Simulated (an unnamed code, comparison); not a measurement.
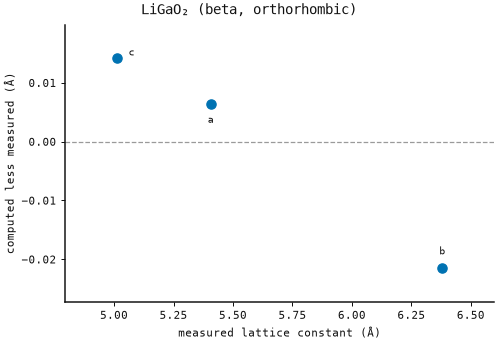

Plotted: comparison of calculated and measured values of the lattice constant for LiGaO₂ (beta, orthorhombic), space group Pna2_1 (No. 33). The deviations are plotted against the measured values.

Calculation (unnamed code): density functional and related methods for the ideal system with static nuclei, beside a published experiment.

method PBE+D3(BJ); wave cutoff 420 eV; k mesh 4x4x6.

The measurement: X-ray powder diffraction, Rietveld; powder.

**How well does the calculation follow the measurement?**

The mean deviation, computed less measured, is 0.000 Å and the mean absolute deviation 0.014 Å.

**Which value is missed most?**

The largest miss is that of b: 6.358 computed against 6.380 Å measured.

Notes kept with the whole set of runs made for this paper; some concern runs or levels that aren't shown here:
- Warning in the output of PBEsol gamma on 4×4×6: WARN: field response: ε∞ stands inside a basis, on 4×4×6 points; the force constants stand on the 4×4×6 k-mesh, whose period is 13.996 times the interband length at k = (0.0000, 0.0000, 0.0000), direct gap 3.264 eV, under 14: take them and everything formed from them as unconverged, and compare with a denser kpoints.mp_grid
- The runs used are flagged as follows: the k mesh is coarse for the response to a field (PBEsol gamma on 4×4×6).

Cost: 11 of the runs behind this (unnamed code) took 4.1 s to 5.3 min of wall time each (median 63 s), on 8 threads of various Arm Neoverse and Intel Xeon processors. Of these: PBE single point (16 atoms), 4.1 s; PBEsol phonon run, 5.3 min. The times give a sense of scale, and aren't a controlled comparison. The hosts were shared with other jobs. The unnamed code was a development build.
